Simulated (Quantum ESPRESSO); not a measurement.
# Band-structure run of InP (part 1 of 2)

- system: InP (F-43m, 2 atoms in the cell)
- method: Kohn-Sham DFT of a periodic cell, PBE, PseudoDojo 0.4 SR PBE stringent, no spin polarisation (Quantum ESPRESSO 7.5)

The structure derives from an entry of the Crystallography Open Database.

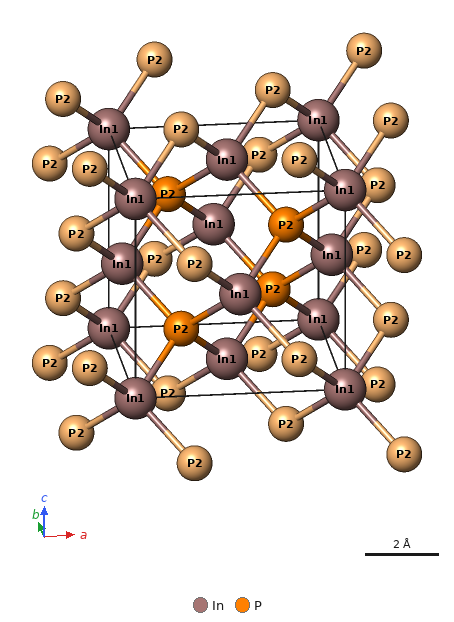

Fig. 1: The structure (ball-and-stick view of the cell 4 times as large as that of the calculation, set on its symmetry axes, seen at an oblique angle; neighbours outside the cell are drawn fainter; atoms are numbered from 1 in the order of the input).

### Results in brief

| quantity | value |
| --- | --- |
| outcome | converged |
| space group (tolerance 0.01 Å) | F-43m (216) |
| electrons treated | 26 |
| free energy | −5616.0518 eV |
| Fermi energy | 8.696 eV |
| gap on the k-point mesh | 0.71 eV |
| gap on the band path | 0.71 eV |
| pressure | 3.35 GPa |
| largest force (length of the vector) | under 0.001 eV/Å |
| hardware | 1 thread of Arm Neoverse V1, 24 GiB of memory available, shared host |
| wall time | 90 s |
| peak memory | 0.12 GiB |

### Input file
```
&CONTROL
  calculation = 'scf'
  prefix = 'pwscf'
  outdir = './tmp'
  pseudo_dir = './pseudo'
  tprnfor = .true.
  tstress = .true.
  disk_io = 'low'
/
&SYSTEM
  ibrav = 0
  A = 4.14435284
  nat = 2
  ntyp = 2
  ecutwfc = 82
  nbnd = 20
  occupations = 'smearing'
  smearing = 'fd'
  degauss = 0.00367493
/
&ELECTRONS
  conv_thr = 4d-10
  electron_maxstep = 120
  mixing_beta = 0.5
/
ATOMIC_SPECIES
In   114.8180 In.upf
P     30.9738 P.upf
CELL_PARAMETERS alat
   0.0000000000    0.7071067820    0.7071067820
   0.7071067820    0.0000000000    0.7071067820
   0.7071067820    0.7071067820    0.0000000000
ATOMIC_POSITIONS alat
In     0.0000000000    0.0000000000    0.0000000000
P      1.0606601729    1.0606601729    1.0606601729
K_POINTS automatic
8 8 8 0 0 0
```

### File pp_density.in
```
&INPUTPP
  prefix = 'pwscf'
  outdir = './tmp'
  filplot = 'density.dat'
  plot_num = 0
/
&PLOT
  nfile = 1
  filepp(1) = 'density.dat'
  iflag = 3
  output_format = 6
  fileout = 'density.cube'
/
```

### File pp_potential.in
```
&INPUTPP
  prefix = 'pwscf'
  outdir = './tmp'
  filplot = 'potential.dat'
  plot_num = 11
/
&PLOT
  nfile = 1
  filepp(1) = 'potential.dat'
  iflag = 3
  output_format = 6
  fileout = 'potential.cube'
/
```

### File pp_elf.in
```
&INPUTPP
  prefix = 'pwscf'
  outdir = './tmp'
  filplot = 'elf.dat'
  plot_num = 8
/
&PLOT
  nfile = 1
  filepp(1) = 'elf.dat'
  iflag = 3
  output_format = 6
  fileout = 'elf.cube'
/
```

### File bands.in
```
&CONTROL
  calculation = 'bands'
  prefix = 'pwscf'
  outdir = './tmp'
  pseudo_dir = './pseudo'
  disk_io = 'low'
  verbosity = 'high'
/
&SYSTEM
  ibrav = 0
  A = 4.14435284
  nat = 2
  ntyp = 2
  ecutwfc = 82
  nbnd = 20
  occupations = 'smearing'
  smearing = 'fd'
  degauss = 0.00367493
/
&ELECTRONS
  conv_thr = 1d-08
  electron_maxstep = 120
  mixing_beta = 0.5
  diago_full_acc = .true.
/
ATOMIC_SPECIES
In   114.8180 In.upf
P     30.9738 P.upf
CELL_PARAMETERS alat
   0.0000000000    0.7071067820    0.7071067820
   0.7071067820    0.0000000000    0.7071067820
   0.7071067820    0.7071067820    0.0000000000
ATOMIC_POSITIONS alat
In     0.0000000000    0.0000000000    0.0000000000
P      1.0606601729    1.0606601729    1.0606601729
K_POINTS crystal
60
 0.0000000000  0.0000000000  0.0000000000 1
 0.0625000000  0.0000000000  0.0625000000 1
 0.1250000000  0.0000000000  0.1250000000 1
 0.1875000000  0.0000000000  0.1875000000 1
 0.2500000000  0.0000000000  0.2500000000 1
 0.3125000000  0.0000000000  0.3125000000 1
 0.3750000000  0.0000000000  0.3750000000 1
 0.4375000000  0.0000000000  0.4375000000 1
 0.5000000000  0.0000000000  0.5000000000 1
 0.5000000000  0.0625000000  0.5625000000 1
 0.5000000000  0.1250000000  0.6250000000 1
 0.5000000000  0.1875000000  0.6875000000 1
 0.5000000000  0.2500000000  0.7500000000 1
 0.4375000000  0.3125000000  0.7500000000 1
 0.3750000000  0.3750000000  0.7500000000 1
 0.3375000000  0.3375000000  0.6750000000 1
 0.3000000000  0.3000000000  0.6000000000 1
 0.2625000000  0.2625000000  0.5250000000 1
 0.2250000000  0.2250000000  0.4500000000 1
 0.1875000000  0.1875000000  0.3750000000 1
 0.1500000000  0.1500000000  0.3000000000 1
 0.1125000000  0.1125000000  0.2250000000 1
 0.0750000000  0.0750000000  0.1500000000 1
 0.0375000000  0.0375000000  0.0750000000 1
 0.0000000000  0.0000000000  0.0000000000 1
 0.0625000000  0.0625000000  0.0625000000 1
 0.1250000000  0.1250000000  0.1250000000 1
 0.1875000000  0.1875000000  0.1875000000 1
 0.2500000000  0.2500000000  0.2500000000 1
 0.3125000000  0.3125000000  0.3125000000 1
 0.3750000000  0.3750000000  0.3750000000 1
 0.4375000000  0.4375000000  0.4375000000 1
 0.5000000000  0.5000000000  0.5000000000 1
 0.5250000000  0.4500000000  0.5250000000 1
 0.5500000000  0.4000000000  0.5500000000 1
 0.5750000000  0.3500000000  0.5750000000 1
 0.6000000000  0.3000000000  0.6000000000 1
 0.6250000000  0.2500000000  0.6250000000 1
 0.5833333333  0.2500000000  0.6666666667 1
 0.5416666667  0.2500000000  0.7083333333 1
 0.5000000000  0.2500000000  0.7500000000 1
 0.5000000000  0.2857142857  0.7142857143 1
 0.5000000000  0.3214285714  0.6785714286 1
 0.5000000000  0.3571428571  0.6428571429 1
 0.5000000000  0.3928571429  0.6071428571 1
 0.5000000000  0.4285714286  0.5714285714 1
 0.5000000000  0.4642857143  0.5357142857 1
 0.5000000000  0.5000000000  0.5000000000 1
 0.4821428571  0.4821428571  0.5357142857 1
 0.4642857143  0.4642857143  0.5714285714 1
 0.4464285714  0.4464285714  0.6071428571 1
 0.4285714286  0.4285714286  0.6428571429 1
 0.4107142857  0.4107142857  0.6785714286 1
 0.3928571429  0.3928571429  0.7142857143 1
 0.3750000000  0.3750000000  0.7500000000 1
 0.6250000000  0.2500000000  0.6250000000 1
 0.5937500000  0.1875000000  0.5937500000 1
 0.5625000000  0.1250000000  0.5625000000 1
 0.5312500000  0.0625000000  0.5312500000 1
 0.5000000000  0.0000000000  0.5000000000 1
```

Launched with:
```bash
OMP_NUM_THREADS=1 pw.x -in pw.in > pw.out
OMP_NUM_THREADS=1 pp.x -in pp_density.in > pp_density.out
OMP_NUM_THREADS=1 pp.x -in pp_potential.in > pp_potential.out
OMP_NUM_THREADS=1 pp.x -in pp_elf.in > pp_elf.out
OMP_NUM_THREADS=1 pw.x -in bands.in > bands.out
```

### What the program printed
```
This program is part of the open-source Quantum ESPRESSO suite
     for quantum simulation of materials; please cite
         "P. Giannozzi et al., J. Phys.:Condens. Matter 21 395502 (2009);
         "P. Giannozzi et al., J. Phys.:Condens. Matter 29 465901 (2017);
         "P. Giannozzi et al., J. Chem. Phys. 152 154105 (2020);
          URL
     in publications or presentations arising from this work. More details at

     Message from routine setup:
     using ibrav=0 with symmetry is DISCOURAGED, use correct ibrav instead

     G-vector sticks info
     --------------------
     sticks:   dense  smooth     PW     G-vecs:    dense   smooth      PW
     Sum        1393    1393    409                34327    34327    5329

     Using Slab Decomposition

     bravais-lattice index     =            0
     lattice parameter (alat)  =       7.8317  a.u.
     unit-cell volume          =     339.6658 (a.u.)^3
     number of atoms/cell      =            2
     number of atomic types    =            2
     number of electrons       =        26.00
     number of Kohn-Sham states=           20
     kinetic-energy cutoff     =      82.0000  Ry
     charge density cutoff     =     328.0000  Ry
     scf convergence threshold =      4.0E-10
     mixing beta               =       0.5000
     number of iterations used =            8  plain     mixing
     Exchange-correlation= PBE
                           (   1   4   3   4   0   0   0)

     celldm(1)=   7.831692  celldm(2)=   0.000000  celldm(3)=   0.000000
     celldm(4)=   0.000000  celldm(5)=   0.000000  celldm(6)=   0.000000

     crystal axes: (cart. coord. in units of alat)
               a(1) = (   0.000000   0.707107   0.707107 )
               a(2) = (   0.707107   0.000000   0.707107 )
               a(3) = (   0.707107   0.707107   0.000000 )

     reciprocal axes: (cart. coord. in units 2 pi/alat)
               b(1) = ( -0.707107  0.707107  0.707107 )
               b(2) = (  0.707107 -0.707107  0.707107 )
               b(3) = (  0.707107  0.707107 -0.707107 )

     PseudoPot. # 1 for In read from file:
     In.upf
     Pseudo is Norm-conserving + core correction, Zval = 21.0
     Generated using ONCVPSP code by D. R. Hamann
     Using radial grid of 1964 points,  6 beta functions with:
                l(1) =   0
                l(2) =   0
                l(3) =   1
                l(4) =   1
                l(5) =   2
                l(6) =   2

     PseudoPot. # 2 for P  read from file:
     P.upf
     Pseudo is Norm-conserving + core correction, Zval =  5.0
     Generated using ONCVPSP code by D. R. Hamann
     Using radial grid of 1298 points,  6 beta functions with:
                l(1) =   0
                l(2) =   0
                l(3) =   1
                l(4) =   1
                l(5) =   2
                l(6) =   2

     atomic species   valence    mass     pseudopotential
     In               21.00   114.81800     In( 1.00)
     P                 5.00    30.97380     P ( 1.00)

     24 Sym. Ops. (no inversion) found

   Cartesian axes

     site n.     atom                  positions (alat units)
         1        In     tau(   1) = (   0.0000000   0.0000000   0.0000000  )
         2        P      tau(   2) = (   1.0606602   1.0606602   1.0606602  )

     number of k points=    29  Fermi-Dirac smearing, width (Ry)=  0.0037
                       cart. coord. in units 2pi/alat
        k(    1) = (   0.0000000   0.0000000   0.0000000), wk =   0.0039062
        k(    2) = (   0.0883883   0.0883883  -0.0883883), wk =   0.0312500
        k(    3) = (   0.1767767   0.1767767  -0.1767767), wk =   0.0312500
        k(    4) = (   0.2651650   0.2651650  -0.2651650), wk =   0.0312500
        k(    5) = (  -0.3535534  -0.3535534   0.3535534), wk =   0.0156250
        k(    6) = (   0.1767767   0.0000000   0.0000000), wk =   0.0234375
        k(    7) = (   0.2651650   0.0883883  -0.0883883), wk =   0.0937500
        k(    8) = (   0.3535534   0.1767767  -0.1767767), wk =   0.0937500
        k(    9) = (  -0.2651650  -0.4419417   0.4419417), wk =   0.0937500
        k(   10) = (  -0.1767767  -0.3535534   0.3535534), wk =   0.0937500
        k(   11) = (  -0.0883883  -0.2651650   0.2651650), wk =   0.0937500
        k(   12) = (   0.0000000  -0.1767767   0.1767767), wk =   0.0468750
        k(   13) = (   0.3535534   0.0000000   0.0000000), wk =   0.0234375
        k(   14) = (   0.4419417   0.0883883  -0.0883883), wk =   0.0937500
        k(   15) = (  -0.1767767  -0.5303301   0.5303301), wk =   0.0937500
        k(   16) = (  -0.0883883  -0.4419417   0.4419417), wk =   0.0937500
        k(   17) = (   0.0000000  -0.3535534   0.3535534), wk =   0.0468750
        k(   18) = (   0.5303301   0.0000000   0.0000000), wk =   0.0234375
        k(   19) = (  -0.0883883  -0.6187184   0.6187184), wk =   0.0937500
        k(   20) = (   0.0000000  -0.5303301   0.5303301), wk =   0.0468750
        k(   21) = (  -0.7071068   0.0000000   0.0000000), wk =   0.0117188
        k(   22) = (   0.3535534   0.1767767   0.0000000), wk =   0.0937500
        k(   23) = (  -0.2651650  -0.4419417   0.6187184), wk =   0.1875000
        k(   24) = (  -0.1767767  -0.3535534   0.5303301), wk =   0.0937500
        k(   25) = (  -0.1767767  -0.5303301   0.7071068), wk =   0.0937500
        k(   26) = (  -0.0883883  -0.4419417   0.6187184), wk =   0.1875000
        k(   27) = (   0.0000000  -0.3535534   0.5303301), wk =   0.0937500
        k(   28) = (  -0.7071068   0.1767767   0.0000000), wk =   0.0468750
        k(   29) = (  -0.7071068   0.3535534   0.0000000), wk =   0.0234375

     Dense  grid:    34327 G-vectors     FFT dimensions: (  45,  45,  45)

     Initial potential from superposition of free atoms

     starting charge      25.9960, renormalised to      26.0000
     Starting wfcs are   17 randomized atomic wfcs +    3 random wfcs

     Self-consistent Calculation

     iteration #  1     ecut=    82.00 Ry     beta= 0.50
     Davidson diagonalization with overlap
     ethr =  1.00E-02,  avg # of iterations =  4.9

     Threshold (ethr) on eigenvalues was too large:
     Diagonalizing with lowered threshold

     Davidson diagonalization with overlap
     ethr =  4.20E-04,  avg # of iterations =  1.2

     total energy              =    -412.74791466 Ry
     estimated scf accuracy    <       0.10730925 Ry

     iteration #  2     ecut=    82.00 Ry     beta= 0.50
     Davidson diagonalization with overlap
     ethr =  4.13E-04,  avg # of iterations =  2.0

     total energy              =    -412.77126042 Ry
     estimated scf accuracy    <       0.00827087 Ry

     iteration #  3     ecut=    82.00 Ry     beta= 0.50
     Davidson diagonalization with overlap
     ethr =  3.18E-05,  avg # of iterations =  3.8

     total energy              =    -412.77214029 Ry
     estimated scf accuracy    <       0.00137714 Ry

     iteration #  4     ecut=    82.00 Ry     beta= 0.50
     Davidson diagonalization with overlap
     ethr =  5.30E-06,  avg # of iterations =  3.2

     total energy              =    -412.77218856 Ry
     estimated scf accuracy    <       0.00002695 Ry

     iteration #  5     ecut=    82.00 Ry     beta= 0.50
     Davidson diagonalization with overlap
     ethr =  1.04E-07,  avg # of iterations =  2.1

     total energy              =    -412.77219496 Ry
     estimated scf accuracy    <       0.00000127 Ry

     iteration #  6     ecut=    82.00 Ry     beta= 0.50
     Davidson diagonalization with overlap
     ethr =  4.88E-09,  avg # of iterations =  2.0

     total energy              =    -412.77219538 Ry
     estimated scf accuracy    <       0.00000019 Ry

     iteration #  7     ecut=    82.00 Ry     beta= 0.50
     Davidson diagonalization with overlap
     ethr =  7.43E-10,  avg # of iterations =  2.0

     total energy              =    -412.77219543 Ry
     estimated scf accuracy    <          2.6E-09 Ry

     iteration #  8     ecut=    82.00 Ry     beta= 0.50
     Davidson diagonalization with overlap
     ethr =  9.96E-12,  avg # of iterations =  3.4

     total energy              =    -412.77219543 Ry
     estimated scf accuracy    <          4.5E-10 Ry

     iteration #  9     ecut=    82.00 Ry     beta= 0.50
     Davidson diagonalization with overlap
     ethr =  1.73E-12,  avg # of iterations =  2.0

     End of self-consistent calculation

          k = 0.0000 0.0000 0.0000 (  4279 PWs)   bands (ev):

  -106.7136 -65.1909 -65.1909 -65.1909  -5.8876  -5.8876  -5.8876  -5.7367
    -5.7367  -3.2083   8.3094   8.3094   8.3094   9.0193  12.4025  12.4025
    12.4025  16.9036  17.7257  17.7257

          k = 0.0884 0.0884-0.0884 (  4282 PWs)   bands (ev):

  -106.7136 -65.1909 -65.1909 -65.1909  -5.9065  -5.8802  -5.8802  -5.7366
    -5.7366  -3.0299   6.7695   8.1236   8.1236   9.9646  12.5581  12.6796
    12.6796  17.1049  17.1049  17.6812

          k = 0.1768 0.1768-0.1768 (  4263 PWs)   bands (ev):

  -106.7136 -65.1910 -65.1909 -65.1909  -5.9497  -5.8643  -5.8643  -5.7340
    -5.7340  -2.5320   4.8688   7.7531   7.7531  10.1062  13.1020  13.1020
    13.6394  16.8896  16.8896  17.4730
```
